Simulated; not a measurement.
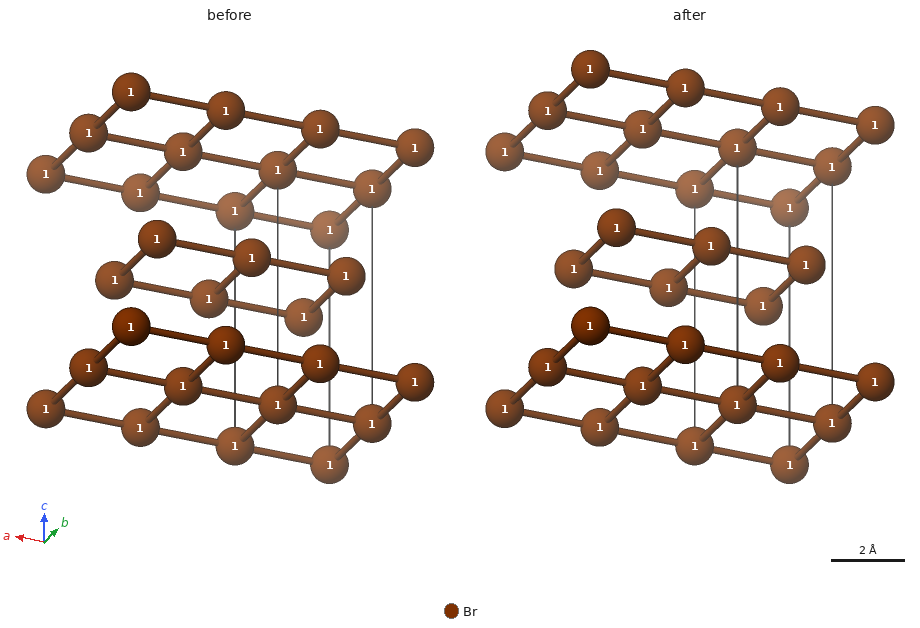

Left: a symmetric starting cell of Br. Right: the same structure after one change, at the same scale. The picture is a ball-and-stick view of the conventional cell (2 times the calculation's cell), repeated 3 × 2 × 1 with one cell outlined, seen from a free direction. Lengths and directions refer to the drawn axes.

These are results of DFT PBEsol, scalar-relativistic, plane waves, PAW, not measurements. Set-up: plane-wave cutoff 420 eV; k-point mesh 18 × 18 × 18; occupations gaussian; smearing width 0.1 eV; no spin polarisation.

Which change leads from the left to the right?

Answer. The cell is strained by +9.4 % along c and +0.4 % across it (volume +10.3 %), the atoms keeping their fractional coordinates. No relaxation follows. The starting cell wasn't computed here and needn't be at equilibrium, so the pressure needn't be due to the change alone.

And its effect?

Answer. Among the bonded contacts that change: Br–Br 2.847 → 2.859 Å. The space group stays I4/mmm (No. 139). The pressure is −1.5 GPa (not all of it need come from the change, since the unchanged cell can be under pressure at this level too). The principal stresses (compression positive) are −0.3 GPa along c and −2.2 GPa across it. All forces vanish by symmetry.

Limits of the set-up: an odd number of electrons was run without spin polarisation, which fails if the electron would localise.

Timing: the PBEsol single point behind this needed 8.2 s of wall time on one thread (processor not recorded). The program was a development build.
